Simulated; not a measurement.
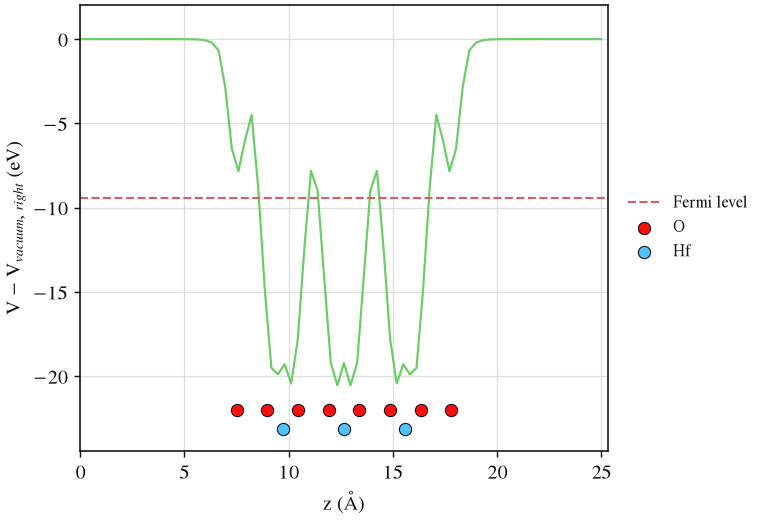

Plane-averaged electrostatic potential energy of an electron across the slab; circles at the bottom mark the heights of the atoms.

System: a (111) slab cut from HfO₂ (Fm-3m), of composition Hf₃O₈ (not the bulk's), ended by O planes, 11 atoms in the cell.

```cif
data_structure
_symmetry_space_group_name_H-M 'P 1'
_symmetry_Int_Tables_number 1
_cell_length_a 3.6046
_cell_length_b 3.6046
_cell_length_c 25.3009
_cell_angle_alpha 90.000
_cell_angle_beta 90.000
_cell_angle_gamma 120.000
_cell_volume 284.69
loop_
_atom_site_label
_atom_site_type_symbol
_atom_site_fract_x
_atom_site_fract_y
_atom_site_fract_z
_atom_site_occupancy
O1 O 0.66667 0.33333 0.29643 1
O2 O 0.00000 0.00000 0.35459 1
Hf1 Hf 0.66667 0.33333 0.38368 1
O3 O 0.33333 0.66667 0.41276 1
O4 O 0.66667 0.33333 0.47092 1
Hf2 Hf 0.33333 0.66667 0.50000 1
O5 O 0.00000 0.00000 0.52908 1
O6 O 0.33333 0.66667 0.58724 1
Hf3 Hf 0.00000 0.00000 0.61632 1
O7 O 0.66667 0.33333 0.64541 1
O8 O 0.00000 0.00000 0.70357 1
```

Computed with an electronic-structure code: DFT PBE, scalar-relativistic, plane waves, PAW, no spin polarisation, 9×9×1 k mesh, 360 eV cutoff.

What is the work function?

Answer. The work function is 9.41 eV, the same on both faces. The two vacuum levels agree, so the slab has no net dipole along its normal.

How thick are slab and vacuum?

Answer. The outermost atoms are 10.3 Å apart, which leaves 15.0 Å of vacuum in a cell 25.3 Å high.

The atoms aren't at rest in this cell (largest force 2.9 eV/Å), so the relaxed material can differ. Spin-orbit coupling is left out, which matters for Hf.

Run time: the PBE single point behind this (11 atoms in its input) took 20 s (wall time) on one thread of virtual AMD Turin (Zen 5), with a peak memory of 0.55 GiB. Command: `dft run input.yaml --threads 1 --pin off --max-ram 2560MiB --backend cpu --events-out ev --progress --plain --runs-dir out`. The host was shared, so the time is rough. The program was a development build.
